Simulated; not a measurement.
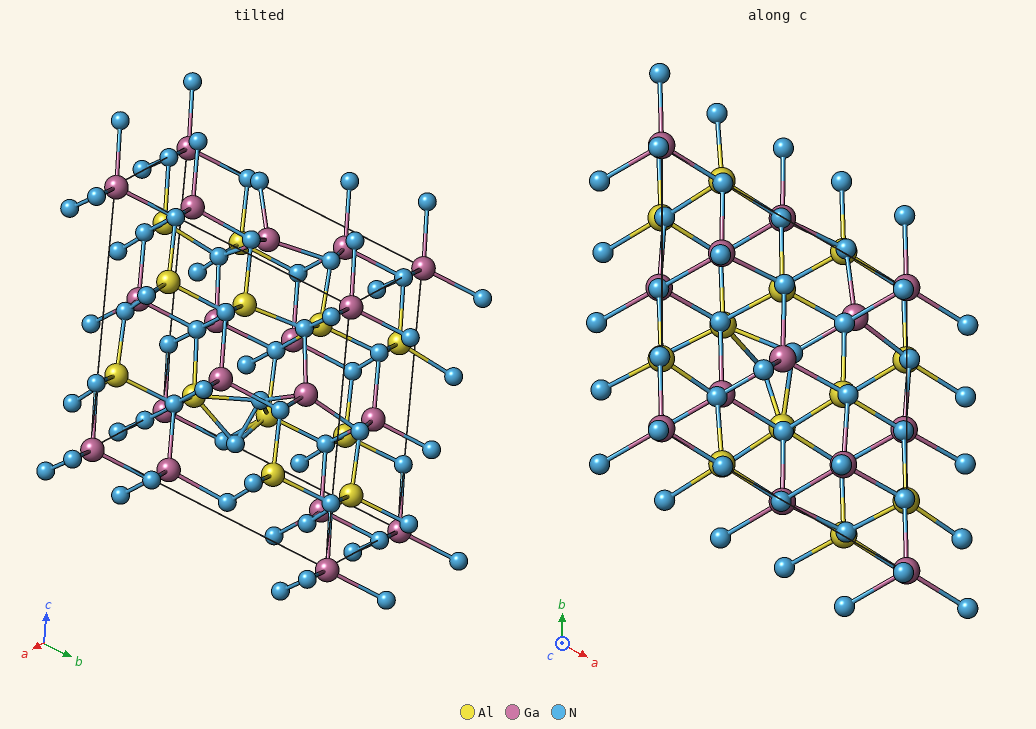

Structure drawing (ball-and-stick), viewed slightly off an axis and along the c axis. The simulation cell is drawn as a box. Some atoms of the next cells are drawn as well. Cell: a = 7.751 Å, b = 7.751 Å, c = 7.751 Å, α = 109.37°, β = 109.37°, γ = 109.68°.

The stoichiometry is Al8Ga8N17. The lattice is face-centred orthorhombic and the space group Fmm2 (No. 42). The cell has 33 atoms, namely 8 Al, 8 Ga, 17 N. The Ga atoms are each bonded to four N at about 1.9 to 2.0 Å. Al takes three kinds of site: two a cell with five N at about 1.9 Å; two a cell with four N in a tetrahedral arrangement at about 1.9 Å; four a cell with four N in a distorted tetrahedral arrangement at about 1.9 Å. The numbers of neighbours within bonding distance are N 4. The bonds build a three-dimensional framework.

The cell started as a structure listed in the Materials Project, repeated into a supercell with a point defect put in. The atoms were relaxed in a fixed cell with DFT PBE, scalar-relativistic, plane waves, PAW.

Timing: the PBE relaxation behind this (33 atoms in its input) needed 64 s (wall time) on 4 threads of Intel Xeon Platinum 8488C (Sapphire Rapids), with a peak memory of 1.4 GiB. The host was shared, so the time is rough. The program was a development build.
